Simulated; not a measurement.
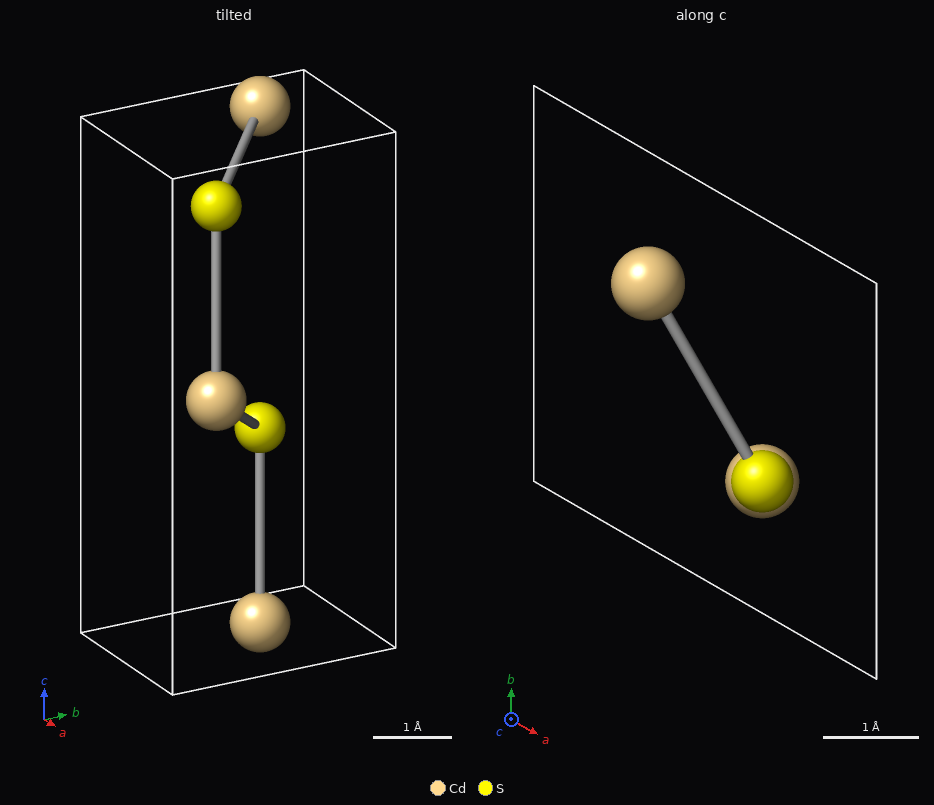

Crystal structure, ball-and-stick style, seen slightly off an axis and along the c axis. The conventional unit cell is drawn as a box.

CdS, wurtzite, space group P6_3mc (No. 186), a = 4.165 Å, b = 4.165 Å, c = 6.766 Å, α = 90.00°, β = 90.00°, γ = 120.00°. The structure comes from a structure listed in the Materials Project. Earlier steps of the study may have refined or changed the cell and positions. It went into a calculation with the program.

This one geometry was computed with an electronic-structure code (DFT, plane waves, PAW) at six levels of theory: dielectric-dependent PBE0 (fraction 1/eps_inf of PBE), r2SCAN, PBE0, PBE, LC-wPBE and PBE with spin-orbit coupling. It was relaxed beforehand with r2SCAN.

**Which level gives the highest pressure at this volume, and what does that say about its equilibrium volume?**

Highest: PBE (1.4 GPa) and PBE with spin-orbit coupling (1.3 GPa), which points to the largest equilibrium volume. Lowest, with the smallest volume: LC-wPBE (-2.3 GPa). Levels within 0.5 GPa of each other can't be told apart.

**How does the band gap change with the level of theory?**

PBE with spin-orbit coupling: a gap of 1.16 eV, direct; PBE: a gap of 1.17 eV, direct; r2SCAN: a gap of 1.63 eV, direct; dielectric-dependent PBE0 (fraction 1/eps_inf of PBE): a gap of 2.25 eV, direct; PBE0: a gap of 2.83 eV, direct; LC-wPBE: a gap of 7.03 eV, direct.

**Collect the results in a table.**

| level | cutoff (eV) | k-mesh of the run's cell | gap (eV) | pressure (GPa) |
| --- | --- | --- | --- | --- |
| dielectric-dependent PBE0 (fraction 1/eps_inf of PBE) | 420 | 6×6×4 | 2.25 | 0.5 |
| r2SCAN | 500 | 12×12×4 | 1.63 | 0.0 |
| PBE0 | 420 | 6×6×4 | 2.83 | 0.1 |
| PBE | 420 | 12×12×4 | 1.17 | 1.4 |
| LC-wPBE | 420 | 6×6×4 | 7.03 | -2.3 |
| PBE with spin-orbit coupling | 420 | 12×12×4 | 1.16 | 1.3 |

Gaps are taken on the k-mesh, the band path or extra points of each run.

Cost: 6 timed runs behind this (inputs of 4 atoms) took 8.6 s to 2.7 min of wall time each (median 64 s), on 2 threads of AMD EPYC 7R13 (Zen 3), plus one NVIDIA H100 GPU for 4 of the runs. Among them: PBE band structure, 8.6 s on 2 threads; r2SCAN single point, 13 s on 2 threads; LC-wPBE single point, 71 s on one NVIDIA H100 GPU, with 2 threads; PBE0 single point, 1.9 min on one NVIDIA H100 GPU, with 2 threads. Each time covers all that its run computed. The hosts were shared with other jobs. The program was a development build.
